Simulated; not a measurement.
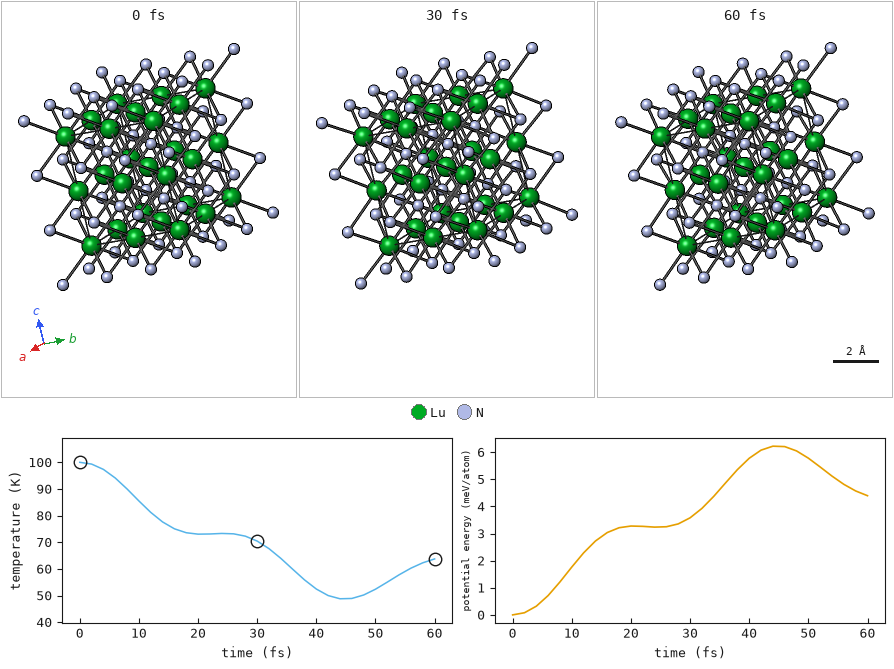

First-principles dynamics of a 16-atom cell of LuN (built on the measured structure type), 60 fs long. Frames and the history of the run. A ball-and-stick model of the reduced simulation cell, seen slightly off an axis. Bonds to atoms that aren't drawn are left out. Lengths and directions refer to the drawn axes.

All numbers below come from an electronic-structure code, DFT, r2SCAN, plane waves, PAW. Settings: plane-wave cutoff 500 eV; k-point mesh 2 × 2 × 2; Fermi-Dirac smearing 0.02 eV; constant energy (NVE); velocities drawn for 100 K; time step 2 fs.

Describe the run.

Answer. In the second half of the run the atoms are, in the root-mean-square, this far from where they began (common drift taken out): N 0.08 Å, Lu 0.05 Å. The run lasts only 60 fs, too short to tell vibration from diffusion. Over the second half the temperature averages 57 K (spread ±7 K). The first frame carries almost no forces, so kinetic energy first flows into potential energy: the temperature drops from 100 to 49 K within 44 fs, and without a thermostat its mean stays below the start. The potential energy in the second half lies on average 5.2 meV per atom above the first frame. The total energy stays between −0.0052 and 0.012 meV per atom of its start. A straight-line fit has a slope that amounts to +0.00073 meV per atom over 60 fs (under 0.1 % of the mean kinetic energy), and the ripple about it is 0.3 % of the kinetic energy's fluctuation. With a drift under 2 % and a ripple under 7 %, the integration is accurate.

The run took 6.5 min on 4 threads of Arm Neoverse N1, with other jobs on the host, peak memory 1.7 GiB.
